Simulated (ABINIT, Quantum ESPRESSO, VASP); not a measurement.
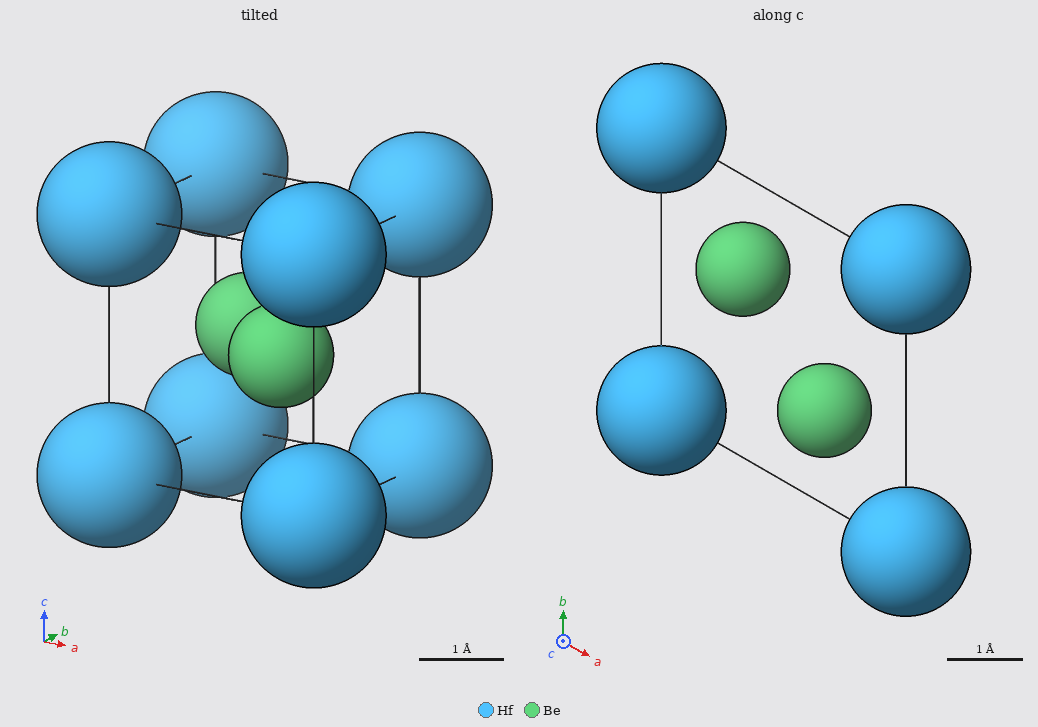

HfBe₂, AlB₂ type, space group P6/mmm (No. 191), a = 3.780 Å, b = 3.780 Å, c = 3.170 Å, α = 90.00°, β = 90.00°, γ = 120.00° (13.07 Å³/atom). Spheres-only drawing of the structure, looking slightly off an axis and along the c axis. Lines trace the edges of the conventional unit cell. The cell is a structure listed in the Materials Project. It needn't be the stable form of this composition.

The cell was scaled uniformly, at fixed shape and fractional positions, in three programs or potential sets. Alike in all runs: functional PBE; k mesh 8 × 8 × 8 on the run's cell of 3 atoms; occupations fermi-dirac, width 0.05 eV; no spin polarisation; no spin-orbit coupling.

Energies from ABINIT (JTH PAW PBE v2.0):

```tsv
volume (Å³/atom)	E − E(lowest point) (meV/atom)
12.287	23.96
12.549	10.99
12.810	3.16
13.072	0.00
13.333	1.06
13.595	5.70
13.856	14.07
```

Q: Fit a third-order Birch-Murnaghan equation of state to these points.

A: V0 = 13.14 Å³/atom, B0 = 126 GPa and B0′ = 4.0. V0 lies 0.5 % above the volume of the cell as given.

The same fit in all programs:

| program | V0 (Å³/atom) | B0 (GPa) | B0′ |
| --- | --- | --- | --- |
| ABINIT (JTH PAW PBE v2.0) | 13.14 | 126 | 4.0 |
| VASP (PBE potentials, release 64 Hf_pv, Be) | 13.12 | 128 | 3.8 |
| Quantum ESPRESSO (SSSP 1.3 efficiency) | ? | ? | ? |

Q: What does Quantum ESPRESSO (SSSP 1.3 efficiency) give?

A: V0 = 13.17 Å³/atom, B0 = 128 GPa and B0′ = 3.7. The other rows span 13.12 to 13.14 Å³/atom and 126 to 128 GPa.

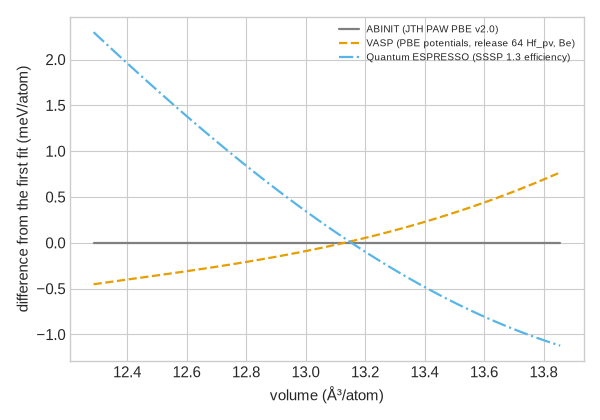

Each fitted curve, counted from its own minimum, less that of ABINIT (JTH PAW PBE v2.0). With one functional throughout, the spread comes from potentials, basis sets and numerical settings; B0′ is uncertain by a few tenths over so narrow a range.

Caveat: the cell was scaled at fixed shape and fractional positions, which overstates the stiffness of a crystal with free parameters, most of all of layers and chains.

Wall time of the runs with 3 atoms in the input: PBE equation of state in Quantum ESPRESSO, 3.7 min on one thread of Arm Neoverse V1. Each time covers all that its run computed. The hosts were shared, so the times are rough. The version of Quantum ESPRESSO was 7.5.
